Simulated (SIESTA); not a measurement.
**Energy of TiO along an even scaling of the cell**

System: TiO (P-62m, 6 atoms in the cell).
Method: Kohn-Sham DFT of a periodic cell, PBEsol, PseudoDojo 0.4 standard, converted to PSML, no spin polarisation (SIESTA 5.4.2).

The 7 runs differ only in the geometry, by an even scaling of the cell at fixed fractional positions. The structure derives from a Materials Project entry.

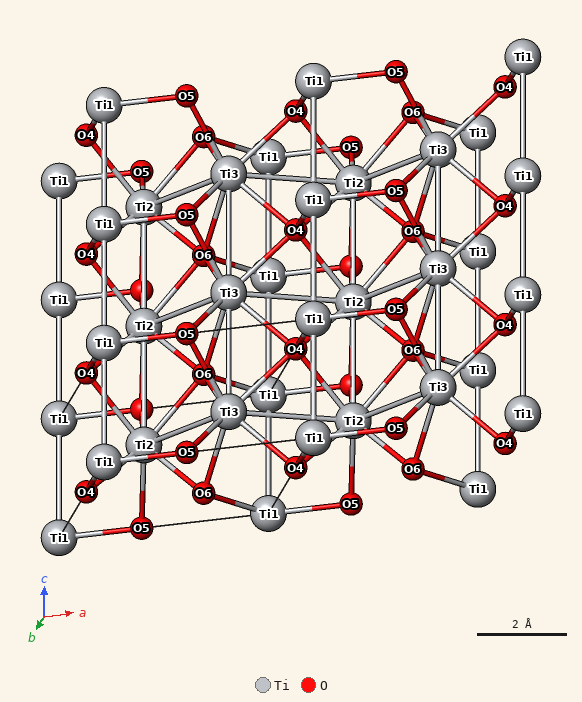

Figure 1. The structure of run 4 (ball-and-stick view of the cell of the calculation, repeated 2 × 1 × 3, seen at an oblique angle; atoms are numbered from 1 in the order of the input). An atom can appear more than once, as a periodic image.

### Input of run 4
```
SystemName                      TiO
SystemLabel                     TiO
NumberOfSpecies                 2
NumberOfAtoms                   6
%block ChemicalSpeciesLabel
  1  22 Ti
  2   8 O
%endblock ChemicalSpeciesLabel

LatticeConstant                 1.0 Ang
%block LatticeVectors
     4.9890877720     0.0000000000     0.0000000000
    -2.4945438860     4.3206767523     0.0000000000
     0.0000000000     0.0000000000     2.8733134400
%endblock LatticeVectors
AtomicCoordinatesFormat         Fractional
%block AtomicCoordinatesAndAtomicSpecies
     0.0000000000     0.0000000000     0.0000000000  1  Ti
     0.3333333333     0.6666666667     0.5000000000  1  Ti
     0.6666666667     0.3333333333     0.5000000000  1  Ti
     0.0000000000     0.3944407600     0.0000000000  2  O
     0.3944407600     0.0000000000     0.0000000000  2  O
     0.6055592400     0.6055592400     0.0000000000  2  O
%endblock AtomicCoordinatesAndAtomicSpecies

%block kgrid.MonkhorstPack
    6   0   0  0.0
    0   6   0  0.0
    0   0   9  0.0
%endblock kgrid.MonkhorstPack
XC.Functional                   GGA
XC.Authors                      PBEsol
PAO.BasisSize                   DZP
PAO.EnergyShift                 0.003 Ry
Mesh.Cutoff                     800 Ry
OccupationFunction              FD
ElectronicTemperature           0.05 eV
MaxSCFIterations                120
SCF.MustConverge                false
SCF.Mixer.Method                Pulay
SCF.Mixer.Weight                0.25
SCF.Mixer.History               8
SCF.DM.Tolerance                5.0e-05
SCF.H.Tolerance                 1.0e-03 eV
WriteForces                     true
Charge.Mulliken                 end
Charge.Hirshfeld                end
Charge.Voronoi                  end
SaveRho                         true
SaveElectrostaticPotential      true
%block PAO.Basis
  Ti 5
  n=3 0 2
    3.151 0.000
  n=4 0 2
    8.703 0.000
  n=3 1 2
    3.568 0.000
  n=4 1 1
    8.703
  n=3 2 2
    6.267 0.000
%endblock PAO.Basis
```

Command:
```bash
siesta TiO.fdf > TiO.out 2>&1
```

Run 5 has the same physical settings and fractional positions; its lattice vectors (Å) are:
```
   5.022129    0.000000    0.000000
  -2.511065    4.349291    0.000000
   0.000000    0.000000    2.892343
```

### Results, with one run withheld

| run | volume per atom (Å³) | free energy per atom, from the lowest run given (meV) | pressure (GPa) |
| --- | --- | --- | --- |
| 1 | 9.704 | 17.42 | 12.55 |
| 2 | 9.910 | 5.14 | 6.65 |
| 3 | 10.117 | 0.00 | 1.44 |
| 4 | 10.323 | 1.27 | −3.37 |
| 5 | 10.529 | ? | ? |
| 6 | 10.736 | 20.75 | −11.32 |
| 7 | 10.942 | 37.65 | −14.86 |

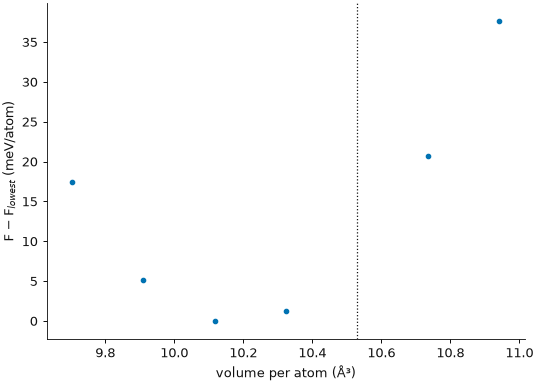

Figure 2. Free energy per atom of the runs given; the dotted line marks run 5.

Estimate the energy of run 5 from the others.

A cubic polynomial in V^(−2/3) (the Birch–Murnaghan form), fitted to the 6 runs given, misses them by at most 0.03 meV per atom. With x = V^(−2/3) − 0.21160 Å⁻², it reads F = 0.43944 − 1028.2 x + 3.7547e+05 x² + 2.8595e+05 x³ (meV per atom). At run 5 it gives 8.39 meV per atom, and the run itself gives 8.46. The slope of the fit gives a pressure −dF/dV of −7.60 GPa there, and the run prints −7.68 GPa. The two needn't agree exactly: the fit is approximate, and the printed stress carries an error of its own. The fit has its minimum at 10.175 Å³ per atom, where V d²F/dV² gives 239 GPa. Cell shape and fractional positions are held, so this is the stiffness under even scaling; the relaxed bulk modulus wasn't computed.

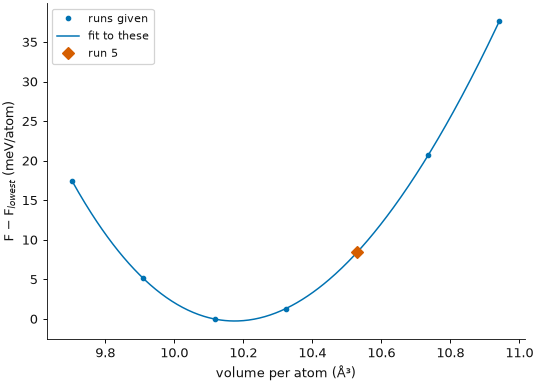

Figure 3. The fit and the withheld run.

### Some lines of the output (run 5)
```
[...]
outcell: Cell volume (Ang**3)        :     63.1766
stepf: Fermi-Dirac step function
siesta: Etot    =     -6184.735854
siesta: FreeEng =     -6184.741265
        iscf     Eharris(eV)        E_KS(eV)     FreeEng(eV)     dDmax    Ef(eV) dHmax(eV)
siesta: E_KS(eV) =            -6195.0936
siesta: E_KS - E_eggbox =     -6195.0936
siesta: Etot    =     -6195.093596
siesta: FreeEng =     -6195.099152
siesta:         Fermi =      -5.668942
siesta: Cell volume =         63.176578 Ang**3
    Orbital volume contribution        =           5.351373 eV
```

Notes: Points of doubt noted for this run: mulliken charges of long orbitals. With a small basis of atomic orbitals these values can differ much from converged plane-wave results.

Timing: 7 timed runs behind this (PBEsol single point; inputs of 6 atoms) took 2 to 2.3 min of wall time each (median 2.2 min), on one thread of Intel Xeon 6975P-C (Granite Rapids). Launch command of the longest: `siesta < TiO.fdf > TiO.out 2>&1`. The hosts were shared with other jobs, which can slow a run.
